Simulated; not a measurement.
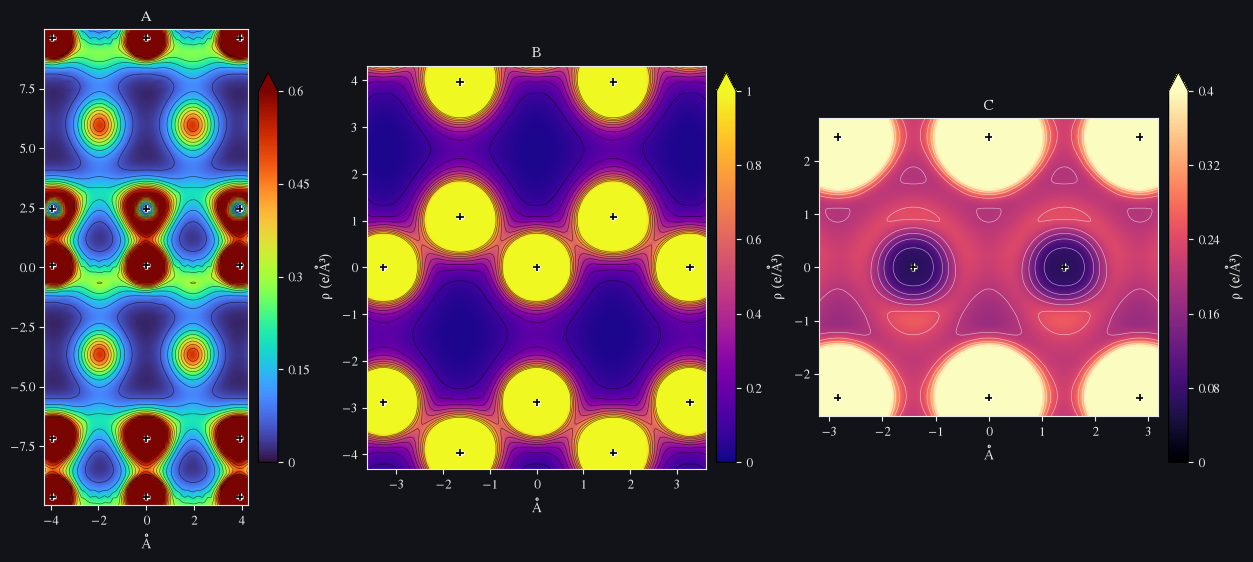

The valence pseudo-density of 3 systems, each on a plane through atoms (crosses mark nuclei in the plane).

Level of theory: DFT PBE, scalar-relativistic, plane waves, PAW.

System 1: TiAl₃, the (010) plane of the conventional cell. Space group Pmm2; a structure from a database of computed crystals, not necessarily the ambient phase; computed without spin polarisation.

```
CELL_PARAMETERS angstrom
2.83968 0.00000 0.00000
0.00000 4.68126 0.00000
0.00000 0.00000 4.90074
ATOMIC_POSITIONS crystal
Ti 0.00000 0.50000 0.16592
Al 0.50000 0.50000 0.66727
Al 0.50000 0.00000 0.33091
Al 0.00000 0.00000 0.83590
```

System 2: ZnO, the (110) plane of the conventional cell. Space group P4₂/mnm; a structure from a database of computed crystals, not necessarily the ambient phase.

```xyz
8
Lattice="5.6085 0.0000 0.0000 0.0000 5.6085 0.0000 0.0000 0.0000 3.2791" Properties=species:S:1:pos:R:3 pbc="T T T"
Zn    1.0189    1.0189    1.6396
Zn    4.5895    4.5895    1.6396
Zn    3.8232    1.7853    0.0000
Zn    1.7853    3.8232    0.0000
O     4.5901    1.0183    1.6396
O     1.0183    4.5901    1.6396
O     3.8226    3.8226    0.0000
O     1.7859    1.7859    0.0000
```

System 3: Ga₂AsP, the (010) plane of the conventional cell. Space group R3m; a structure from a database of computed crystals, not necessarily the ambient phase; computed pressure about 3 GPa in this cell.

```yaml
crystal:
  lattice:
    - [3.93022, 0.00000, 0.00000]
    - [-1.96511, 3.40367, 0.00000]
    - [0.00000, 0.00000, 19.25179]
  atoms:
    - { symbol: Ga, position: [0.66667, 0.33333, 0.33089] }
    - { symbol: Ga, position: [0.33333, 0.66667, 0.66422] }
    - { symbol: Ga, position: [0.00000, 0.00000, 0.99756] }
    - { symbol: Ga, position: [0.33333, 0.66667, 0.16916] }
    - { symbol: Ga, position: [0.00000, 0.00000, 0.50249] }
    - { symbol: Ga, position: [0.66667, 0.33333, 0.83582] }
    - { symbol: P, position: [0.33333, 0.66667, 0.29169] }
    - { symbol: P, position: [0.00000, 0.00000, 0.62502] }
    - { symbol: P, position: [0.66667, 0.33333, 0.95835] }
    - { symbol: As, position: [0.00000, 0.00000, 0.12493] }
    - { symbol: As, position: [0.66667, 0.33333, 0.45827] }
    - { symbol: As, position: [0.33333, 0.66667, 0.79160] }
```

**Which map belongs to which system?**

Panel A is system 3, Ga₂AsP: the plane holds Ga, P and As. Ga–P (2.36 Å): ρ is about 0.55 e/Å³ halfway. Panel B is system 2, ZnO: the plane holds Zn and O. Zn–O (1.97 Å): the density is about 0.61 e/Å³ at the midpoint. Panel C is system 1, TiAl₃: the plane holds Ti and Al. Al–Al (2.84 Å): ρ is about 0.22 e/Å³ halfway.

Wall time of the runs: PBE cell relaxation (8 atoms), 50 s on 2 threads; PBE single point (2 runs, 4 atoms), 86 to 98 s each on one thread. They ran on various AMD EPYC, Arm Neoverse and Intel Xeon processors. Launch command of the longest: `dft run input.yaml --threads 1 --pin off --max-ram 2560MiB --backend cpu --events-out ev --progress --plain --runs-dir out`. The times give a sense of scale, and aren't a controlled comparison. The hosts were shared, and the program was a development build.
